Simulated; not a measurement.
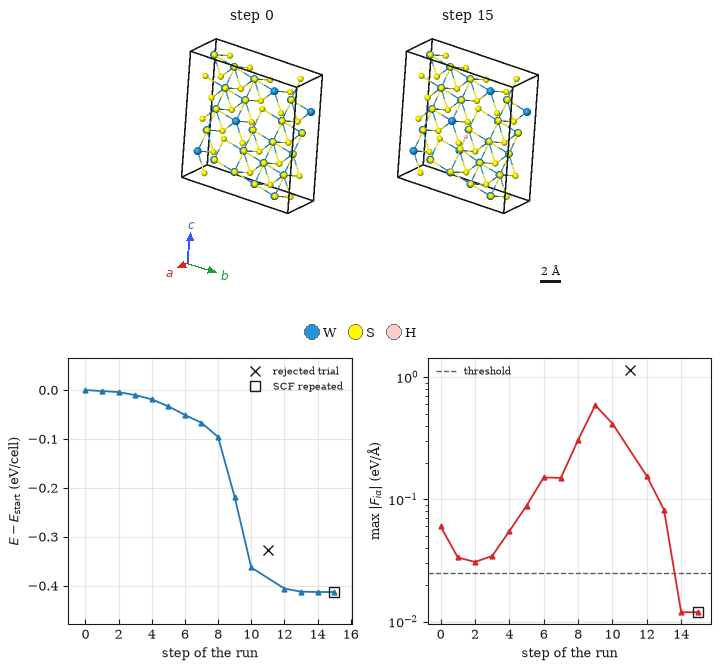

First and last geometry of a relaxation of a defect cell of composition HW24S48 (coarse preliminary run), with the history of the run. Style: ball-and-stick. Shown: the cell of the calculation (origin shifted), slightly off an axis.

Case: H interstitial, charge +0, atoms relaxed at the host's cell.

All numbers below come from DFT PBE, scalar-relativistic, plane waves, PAW. Settings: plane-wave cutoff 420 eV; k-point mesh 1 × 1 × 1; occupations gaussian; smearing width 0.01 eV; collinear spin; atoms relaxed in a fixed cell; force threshold 0.025 eV/Å; at most 45 steps.

> Read the history and describe the run.

It converged. The energy falls by 0.413 eV per cell of the calculation in 13 accepted moves (15 points after the start). The largest force component goes from 0.06 to 0.012 eV/Å. The line search rejected the trial step at point 11 of the run, counted from 0. 1 step only repeated the SCF at the same geometry. The H atom moves most: 1.19 Å along [−2 −1 −3]. By element the largest moves are H 1.19 Å, S 0.20 Å, W 0.06 Å. The lattice vectors keep their values. Near-neighbour distances that change, for instance: H–S 2.813 → 1.435 Å, S–W 2.420 → 2.674 Å, W–W 3.188 → 3.228 Å, S–W 2.420 → 2.446 Å. New near contacts form, among them: H–S (2.81 → 1.43 Å). Bond angles that change, for instance: W–S–W 82.4° → 78.0°, S–W–S 135.3° → 138.4°, S–W–S 81.0° → 83.9°. The run took 7.2 min on 4 threads of Intel(R) Xeon(R) CPU @ 2.80GHz (Skylake/Cascade Lake), on a shared host, peak memory 3.5 GiB.
